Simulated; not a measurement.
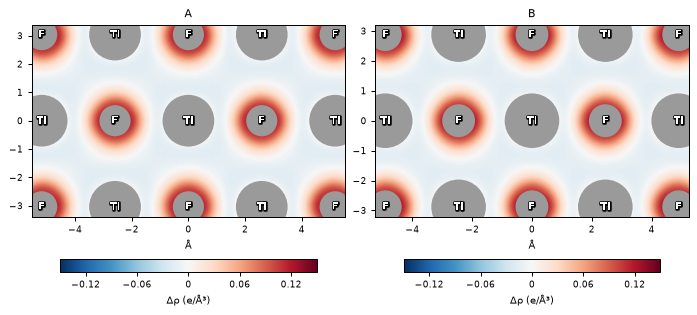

TlF: deformation density on the (010) plane of the conventional cell at two volumes, with the same fractional coordinates and one colour scale. Grey discs cover the cores.

Space group Fmmm.

Method: DFT PBEsol, scalar-relativistic, plane waves, PAW.

Which panel is the larger cell, by how much, and what changes?

Answer. A is the larger cell: B has 85 % of the volume of A. The pressure is 1 GPa in A and 10 GPa in B. Bader charges in A: Tl +0.80 and F −0.80 e; in B: Tl +0.79 and F −0.79 e. The rearranged charge is 0.19 e an atom in A and 0.17 e in B.

Cost: of two timed runs behind this (inputs of 2 atoms), the shorter needed 14 s of wall time and the longer 20 s, on one thread of Intel Xeon 6975P-C (Granite Rapids). The hosts were shared, and the program was a development build.
